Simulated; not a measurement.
Here is a crystal structure:

```
Ti Al
1.0
     3.89829    0.00000    0.00000
     0.00000    8.32493    0.00000
     0.00000    0.00000    3.89829
Ti Al
3 5
Cartesian
  0.0000 4.1625 0.1800
  1.9491 0.0000 1.9491
  1.9491 4.1625 1.9491
  0.0000 2.0923 1.9491
  0.0000 6.2326 1.9491
  1.9491 2.0923 0.0000
  1.9491 6.2326 0.0000
  0.0000 0.0000 0.0000
```

> Summarise the structure in words.

It has the composition Ti₃Al₅. The structure has Pmm2 (No. 25) symmetry and a primitive orthorhombic lattice. Counting shared atoms by their share gives 3 Ti, 5 Al, or 8 atoms. Ti takes three kinds of site: 1b with eight Al and four Ti (2.72 to 2.97 Å to Al, 2.63 to 2.89 Å to Ti); 1c with twelve Al in a cuboctahedral arrangement at 2.76 to 2.86 Å; 1d with eight Al and four Ti in a distorted cuboctahedral arrangement (2.84 Å to Al, 2.63 to 2.89 Å to Ti). Al takes three kinds of site: 2g with six Ti and six Al in a distorted cuboctahedral arrangement (2.72 to 2.97 Å to Ti, 2.76 to 2.86 Å to Al); 2h with six Ti and six Al in a cuboctahedral arrangement (2.84 to 2.86 Å to Ti, 2.76 to 2.86 Å to Al); 1a with eight Al and four Ti in a cuboctahedral arrangement (2.86 Å to Al, 2.76 Å to Ti). The bonds build a three-dimensional framework.

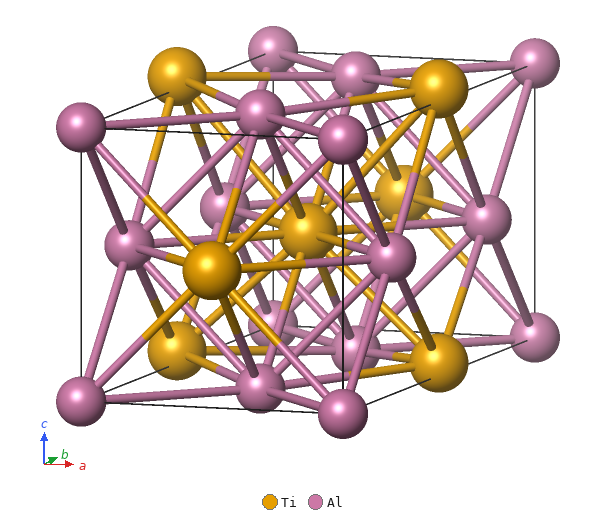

We look at a ball-and-stick model of the crystal slightly off an axis. Thin lines show the conventional unit cell, with boundary atoms drawn in all their periodic places. Colours: titanium orange, aluminium pink.

The structure was taken from a structure listed in the Materials Project. The cell was then strained or its atoms displaced on purpose. An electronic-structure calculation with the program was run on it.

At this level of theory the run's own cell isn't at rest (force components up to 2.0 eV/Å), so its distances can differ from those at equilibrium, the more so the softer the solid.

Cost: the r2SCAN single point behind this (8 atoms in its input) took 97 s on 2 threads of AMD EPYC 7R43 (Zen 3), with a peak memory of 1 GiB. The command was `dft run input.yaml --threads 2 --pin off --max-ram 5120MiB --backend cpu --events-out ev --progress --plain --runs-dir out`. The host was shared, and the program was a development build.
